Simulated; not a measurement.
Geometry relaxation of V$_{2}$O$_{5}$ (part 1 of 2)

The run: geometry relaxation of V$_{2}$O$_{5}$ (14 atoms in the cell). Method and program: DFT, PBE, plane-wave PAW, default files, scalar-relativistic, no spin polarisation.

The structure derives from an entry of the Crystallography Open Database. It belongs to a series of runs on one base structure; here: ions relaxed at fixed cell.

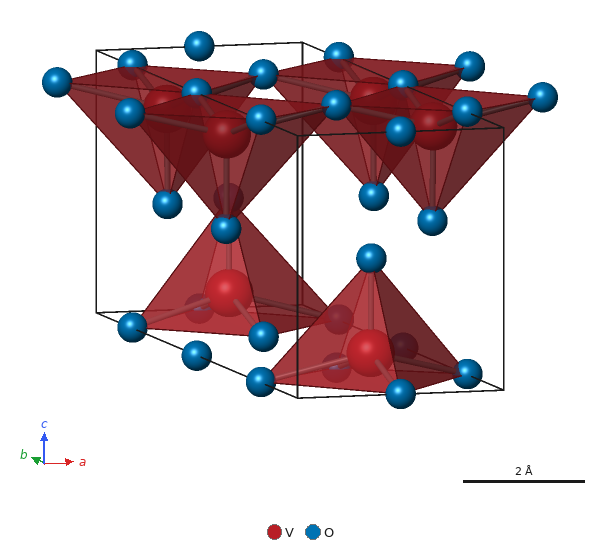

*The structure as given in the input (polyhedral view of the cell of the calculation, seen slightly off an axis; polyhedra are completed across the faces of the cell).*

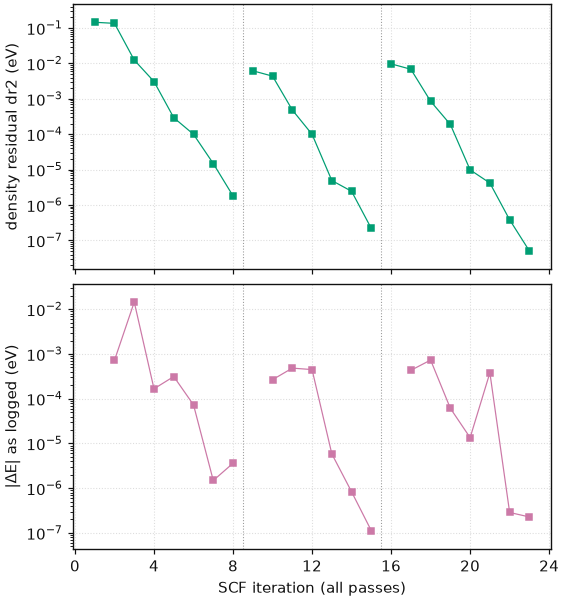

*Convergence of the self-consistent field: density residual dr2 and size of the energy change against the SCF iteration. The dotted lines part the SCF passes of the relaxation: geometry steps, rejected trials and re-solves on a re-selected basis.*

The passes take 8, 7 and 8 iterations.

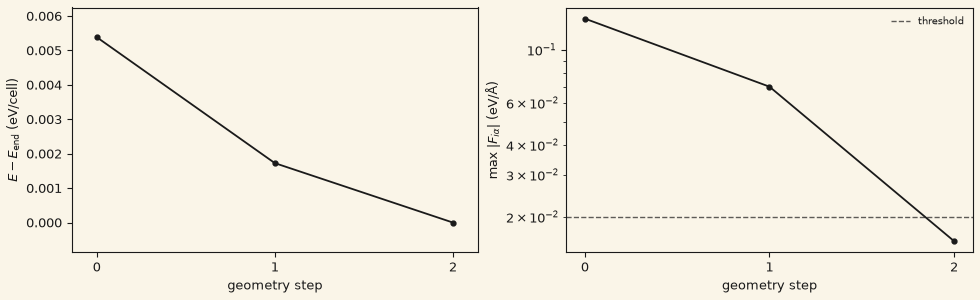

*Progress of the relaxation, step by step (the first geometry is step 0 here and step 1 in the log).*

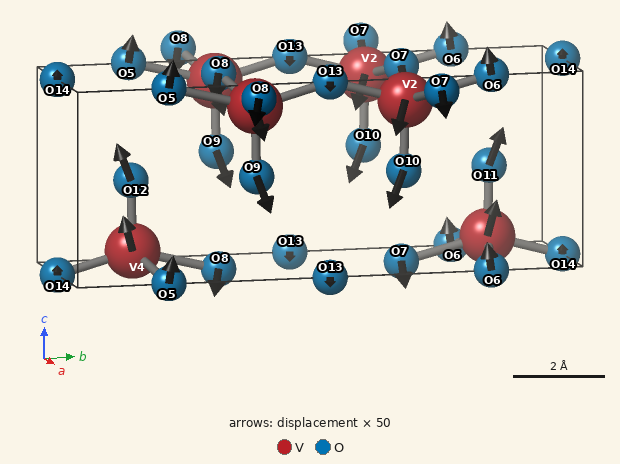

*The starting structure with the displacements as black arrows, magnified 50 times (ball-and-stick view of the cell of the calculation, with bonded neighbours outside it, seen slightly off an axis).*

Over 2 geometry steps the energy falls by 5.4 meV per cell of the calculation. The largest force component goes from 0.14 to 0.016 eV/Å. The largest moves, 0.018 Å, are those of O9, O10, O11 and O12. Largest moves by element: O 0.018 Å, V 0.017 Å. The cell stays as it was. Among the contacts that change: V1–O5 2.026 → 2.035 Å. The space group stays Pmmn (No. 59). (Atoms are counted from 1 in the order of the input.)

The input that produced these results follows, with the program's output.

Input file:
```yaml
crystal:
  lattice:
    - [3.571, 0.0, 0.0]
    - [0.0, 11.544, 0.0]
    - [0.0, 0.0, 4.383]
  atoms:
    - { symbol: V, position: [0.0, 0.35123, 0.8914] }
    - { symbol: V, position: [0.0, 0.64877, 0.8914] }
    - { symbol: V, position: [0.5, 0.85123, 0.1086] }
    - { symbol: V, position: [0.5, 0.14877, 0.1086] }
    - { symbol: O, position: [0.0, 0.1809, 0.0028] }
    - { symbol: O, position: [0.0, 0.8191, 0.0028] }
    - { symbol: O, position: [0.5, 0.6809, 0.9972] }
    - { symbol: O, position: [0.5, 0.3191, 0.9972] }
    - { symbol: O, position: [0.0, 0.3545, 0.5303] }
    - { symbol: O, position: [0.0, 0.6455, 0.5303] }
    - { symbol: O, position: [0.5, 0.8545, 0.4697] }
    - { symbol: O, position: [0.5, 0.1455, 0.4697] }
    - { symbol: O, position: [0.0, 0.5, 0.9992] }
    - { symbol: O, position: [0.5, 0.0, 0.0008] }
kpoints:
  mp_grid: { grid: [6, 2, 5] }
scf:
  occupations: { method: fermi_dirac, width: 0.02 }
hamiltonian:
  xc: pbe
  pseudopotentials: { kind: paw }
output:
  forces: true
  stress: true
  populations: true
  efg:
    quadrupole_moments_barn: { V: -0.052, O: -0.02558 }
    contact_densities: true
relax:
  f_tol: 0.02
  max_steps: 60
```

Command:
```bash
dft run input.yaml --threads 1 --pin off --max-ram 2560MiB --backend cpu --events-out ev --progress --plain --runs-dir out
```

The program's output:
```
Warning: output.stress: scf.convergence.dr2_threshold = 1e-7 eV (the SCF's general default) is looser than the 1.4e-9 eV advised for a printed stress (1e-10 eV for each atom of the cell: 14). What an SCF threshold leaves in a stress goes as its square root, and in the free energy as the threshold itself, and one threshold admits the most on a small cell: of the crystals measured, under no hybrid functional and no lock of the moments, on runs that ended without the residual-converged pass, on stresses that held no estimate of that error, the worst erred by over 100 MPa in a component at 1e-7 eV an atom and by under 5 at 1e-10. Every solve of this run answers to scf.convergence.dr2_threshold, and the tensor of one is reported: a single SCF on the reported geometry and on this run's grids (its basis.xc_grid and basis.ecutrho_ratio typed), with scf.convergence.dr2_threshold at 1.4e-9 eV or tighter, prints it and tightens no other solve. Else set scf.convergence.dr2_threshold to 1.4e-9 eV or tighter. The threshold is an SCF's pass mark: one that does not reach it within its budget of iterations ends unconverged, or closes short of it on a stop that the run arms, and scf.convergence.dr2_threshold's page says what that costs each kind of run
Engine: dft, aarch64-unknown-linux-gnu
Pseudopotentials: kind: paw
Pseudopotential: V, paw, valence charge 13, recommended cutoff 420 eV (normal), V.paw
Pseudopotential: O, paw, valence charge 6, recommended cutoff 420 eV (normal), O.paw
Functional definition: PBE
  parameter kappa = 0.804
  parameter beta = 0.06672455060314922
  exchange = pbe_x(kappa = kappa, mu = beta*pi^2/3)
  correlation = pbe_c(beta = beta)
Crystal: 14 atoms, lattice volume = 180.683 Å³
Basis set: ecut = 420 eV, 3503 PW (Γ), exchange–correlation on 48×160×60 points (8 copies of the dense FFT grid, shifted against one another)
Bands: 70, of which v1, the nominal top of the filled ones, is band 56 counted from 1 (55 counted from 0)
Symmetry: 8 space group operations
Space group: Pmmn (ITA 59), of the structure as read, at distance tolerance 5.7e-5 Å
k-points: 24 of 60
Non-local potential: V, projectors of the file, l = 0: 3, l = 1: 2, l = 2: 3, l = 3: 1
Non-local potential: O, projectors of the file, l = 0: 2, l = 1: 2, l = 2: 1
PAW form: soft (Blöchl's): semilocal exchange-correlation on the pseudo side does not see the compensation charge
PAW one-centre angular grid: V, 590 points (default); XC on 64 Gauss nodes
PAW one-centre angular grid: O, 110 points (default); XC on 64 Gauss nodes
Initial density: superposition of atomic densities (neutral atoms: chi_scale 0, normalization atom), corrected by the library's trained network
Initial wavefunctions: pseudopotential atomic-orbital guess
Functional: x = pbe(κ = 0.804, μ = 0.2195149727645171), c = pbe(β = 0.06672455060314922)
SCF iter   1: F=—  HF=-17331.329636 eV  |F-HF|=—  |Δ(HF+E_count)|=         —  Δρ=8.13e-3  dr2=1.46e-1  ethr=1.77e-3  ⟨swp⟩=5.2  Hψ=5766  notcnv=0  defer=72
preconditioner: auto → Resta (q_TF=auto, 2.519 Å⁻¹)  ε∞=7.6  [insulator: Δε(μ)=1.932 eV  Ē_g=9.584 eV  σ=0.020 eV  W_gap=1.00  n_scr=56 (ndim 8)  ℏωp=24.7 eV  f_vac=0.167  D(μ)=0.00/eV (n_scr^D=0)  ε∞_Penn≈7.6]
SCF iter   2: F=—  HF=-17331.330360 eV  |F-HF|=—  |Δ(HF+E_count)|=   7.24e-4  Δρ=9.32e-3  dr2=1.36e-1  ethr=1.30e-4  ⟨swp⟩=2.0  Hψ=2642  notcnv=0  defer=197
SCF iter   3: F=—  HF=-17331.315857 eV  |F-HF|=—  |Δ(HF+E_count)|=   1.45e-2  Δρ=2.75e-3  dr2=1.25e-2  ethr=1.22e-4  ⟨swp⟩=2.0  Hψ=2330  notcnv=0  defer=197
SCF iter   4: F=—  HF=-17331.315690 eV  |F-HF|=—  |Δ(HF+E_count)|=   1.67e-4  Δρ=1.15e-3  dr2=3.09e-3  ethr=1.12e-5  ⟨swp⟩=2.0  Hψ=2341  notcnv=0  defer=197
SCF iter   5: F=—  HF=-17331.316003 eV  |F-HF|=—  |Δ(HF+E_count)|=   3.14e-4  Δρ=3.59e-4  dr2=2.94e-4  ethr=2.76e-6  ⟨swp⟩=2.0  Hψ=2241  notcnv=0  defer=197
SCF iter   6: F=—  HF=-17331.316076 eV  |F-HF|=—  |Δ(HF+E_count)|=   7.30e-5  Δρ=2.05e-4  dr2=9.97e-5  ethr=2.63e-7  ⟨swp⟩=2.0  Hψ=2363  notcnv=0  defer=197
SCF iter   7: F=—  HF=-17331.316075 eV  |F-HF|=—  |Δ(HF+E_count)|=   1.49e-6  Δρ=8.45e-5  dr2=1.49e-5  ethr=8.90e-8  ⟨swp⟩=2.0  Hψ=2358  notcnv=0  defer=197
SCF iter   8: F=-17331.316080 eV  HF=-17331.316079 eV  |F-HF|=1.19e-6  |Δ(HF+E_count)|=   3.62e-6  Δρ=2.92e-5  dr2=1.81e-6  ethr=8.93e-9  ⟨swp⟩=4.0  Hψ=5049  notcnv=0
SCF 1 converged in 8 iterations: F = -17331.316080 eV  dr2 = 1.81e-6
  greatest PAW one-centre occupation: 1.000 electrons in one spin orbital (limit 2), on the V atom at site 3 (counted from 0), in its partial waves of l = 0
relax step   1: F+E_penalty+E_count = -17331.31607974 eV  Δ(F+E_penalty+E_count) = +0.000e0 eV  max|allowed force component| = 1.351e-1 eV/Å  Δτ_max = 0.0000 Å  (8 SCF iters, dr2 threshold 1.00e-5 eV, accepted)
Initial density: handed on by an earlier stage of this run
Initial wavefunctions: those handed on with the density
iter 1 solved again at ethr=5.63e-6 eV; its pass at ethr=3.10e-3 eV (dr2=6.30e-3 eV) is discarded
SCF iter   1: F=—  HF=-17331.320046 eV  |F-HF|=—  |Δ(HF+E_count)|=         —  Δρ=1.98e-3  dr2=6.22e-3  ethr=5.63e-6  ⟨swp⟩=1.0  Hψ=4081  notcnv=0  defer=195
preconditioner: auto → Resta (q_TF=auto, 2.519 Å⁻¹)  ε∞=7.7  [insulator: Δε(μ)=1.862 eV  Ē_g=9.543 eV  σ=0.020 eV  W_gap=1.00  n_scr=56 (ndim 8)  ℏωp=24.7 eV  f_vac=0.164  D(μ)=0.00/eV (n_scr^D=0)  ε∞_Penn≈7.7]
SCF iter   2: F=—  HF=-17331.319779 eV  |F-HF|=—  |Δ(HF+E_count)|=   2.67e-4  Δρ=1.69e-3  dr2=4.39e-3  ethr=5.55e-6  ⟨swp⟩=2.0  Hψ=2441  notcnv=0  defer=195
SCF iter   3: F=—  HF=-17331.319295 eV  |F-HF|=—  |Δ(HF+E_count)|=   4.84e-4  Δρ=6.56e-4  dr2=4.86e-4  ethr=3.92e-6  ⟨swp⟩=2.0  Hψ=2265  notcnv=0  defer=195
SCF iter   4: F=—  HF=-17331.319744 eV  |F-HF|=—  |Δ(HF+E_count)|=   4.49e-4  Δρ=3.25e-4  dr2=9.97e-5  ethr=4.34e-7  ⟨swp⟩=2.0  Hψ=2002  notcnv=0  defer=195
SCF iter   5: F=—  HF=-17331.319738 eV  |F-HF|=—  |Δ(HF+E_count)|=   5.86e-6  Δρ=5.48e-5  dr2=4.94e-6  ethr=8.90e-8  ⟨swp⟩=2.0  Hψ=2213  notcnv=0  defer=195
SCF iter   6: F=—  HF=-17331.319739 eV  |F-HF|=—  |Δ(HF+E_count)|=   8.33e-7  Δρ=3.39e-5  dr2=2.45e-6  ethr=1.02e-9  ⟨swp⟩=4.0  Hψ=5394  notcnv=0
SCF iter   7: F=-17331.319739 eV  HF=-17331.319739 eV  |F-HF|=9.78e-8  |Δ(HF+E_count)|=   1.12e-7  Δρ=1.01e-5  dr2=2.18e-7  ethr=1.02e-9  ⟨swp⟩=2.8  Hψ=5405  notcnv=0
SCF 2 converged in 7 iterations: F = -17331.319739 eV  dr2 = 2.18e-7
relax step   2: F+E_penalty+E_count = -17331.31973904 eV  Δ(F+E_penalty+E_count) = -3.659e-3 eV  max|allowed force component| = 7.013e-2 eV/Å  Δτ_max = 0.0083 Å  (7 SCF iters, dr2 threshold 1.14e-6 eV, accepted)
SCF iter   1: F=—  HF=-17331.322325 eV  |F-HF|=—  |Δ(HF+E_count)|=         —  Δρ=2.53e-3  dr2=9.76e-3  ethr=1.03e-4  ⟨swp⟩=2.7  Hψ=3239  notcnv=0  defer=193
preconditioner: auto → Resta (q_TF=auto, 2.519 Å⁻¹)  ε∞=7.7  [insulator: Δε(μ)=1.866 eV  Ē_g=9.539 eV  σ=0.020 eV  W_gap=1.00  n_scr=56 (ndim 8)  ℏωp=24.7 eV  f_vac=0.163  D(μ)=0.00/eV (n_scr^D=0)  ε∞_Penn≈7.7]
SCF iter   2: F=—  HF=-17331.321894 eV  |F-HF|=—  |Δ(HF+E_count)|=   4.32e-4  Δρ=2.12e-3  dr2=6.87e-3  ethr=8.72e-6  ⟨swp⟩=2.0  Hψ=2769  notcnv=0  defer=193
SCF iter   3: F=—  HF=-17331.321160 eV  |F-HF|=—  |Δ(HF+E_count)|=   7.33e-4  Δρ=8.66e-4  dr2=8.58e-4  ethr=6.14e-6  ⟨swp⟩=2.0  Hψ=2273  notcnv=0  defer=193
SCF iter   4: F=—  HF=-17331.321099 eV  |F-HF|=—  |Δ(HF+E_count)|=   6.11e-5  Δρ=4.23e-4  dr2=1.89e-4  ethr=7.66e-7  ⟨swp⟩=2.0  Hψ=2048  notcnv=0  defer=193
SCF iter   5: F=—  HF=-17331.321086 eV  |F-HF|=—  |Δ(HF+E_count)|=   1.35e-5  Δρ=7.62e-5  dr2=9.87e-6  ethr=1.69e-7  ⟨swp⟩=2.0  Hψ=2221  notcnv=0  defer=193
SCF iter   6: F=—  HF=-17331.321466 eV  |F-HF|=—  |Δ(HF+E_count)|=   3.81e-4  Δρ=4.59e-5  dr2=4.19e-6  ethr=8.81e-9  ⟨swp⟩=2.0  Hψ=2735  notcnv=0  defer=193
SCF iter   7: F=—  HF=-17331.321466 eV  |F-HF|=—  |Δ(HF+E_count)|=   2.87e-7  Δρ=1.50e-5  dr2=3.84e-7  ethr=3.74e-9  ⟨swp⟩=2.0  Hψ=2245  notcnv=0  defer=193
SCF iter   8: F=-17331.321466 eV  HF=-17331.321466 eV  |F-HF|=1.12e-8  |Δ(HF+E_count)|=   2.28e-7  Δρ=5.05e-6  dr2=5.05e-8  ethr=8.93e-11  ⟨swp⟩=4.0  Hψ=5252  notcnv=0
SCF 3 converged in 8 iterations: F = -17331.321466 eV  dr2 = 5.05e-8
relax step   3: F+E_penalty+E_count = -17331.32146623 eV  Δ(F+E_penalty+E_count) = -1.727e-3 eV  max|allowed force component| = 1.583e-2 eV/Å  Δτ_max = 0.0099 Å  (8 SCF iters, accepted)
NSCF: frozen V_eff on 24 k-points
the band table was solved once a step of the walk had ended and its energy, with any forces and stress, was formed, with the checks that follow a solve (7235 applications of the Hamiltonian). They found nothing against the state; the energy, forces and stress were not computed again (output.eigenvalues in the input reference)
SCF converged after 8 iterations
Free energy (F): -17331.321466 eV
Harris-Foulkes:  -17331.321466 eV  (|F-HF|=1.12e-8)
Internal energy: -17331.321466 eV  (E = F + TS)
E sigma→0 (E₀):  -17331.321466 eV
Fermi energy:    5.013457 eV
--- Per-component energies (eV) ---
  E_band       = -1425.961004
  E_kinetic    = 3084.913768
  E_local      = -11235.838742  (includes V_loc(G=0)·N_el)
  E_nonlocal   = 274.641556
  E_hartree    = 4585.095111
  E_xc         = -1254.453469
  E_vxc        = -1595.367193  (∫ρ·V_xc dr)
  E_paw        = -6016.324758  (= ΣΔE_a)
  E_vpaw       = -1124.518116  (= ΣTr[D̂ρ^β])
  E_aug_tail   = 0.024955  (compensation charges beyond the density's cutoff)
  E_ewald      = -6769.379887
  E_smearing   = -0.000000  (= −TS)
  E_closure    = -0.000000  (closes the sum)
  Σ components = -17331.321466   (vs F -17331.321466, Δ=0.00e0)
```

Cost: the run behind this (14 atoms in its input) took 64 s (wall time) on one thread of Arm Neoverse V1. The host was shared, and the program was a development build.
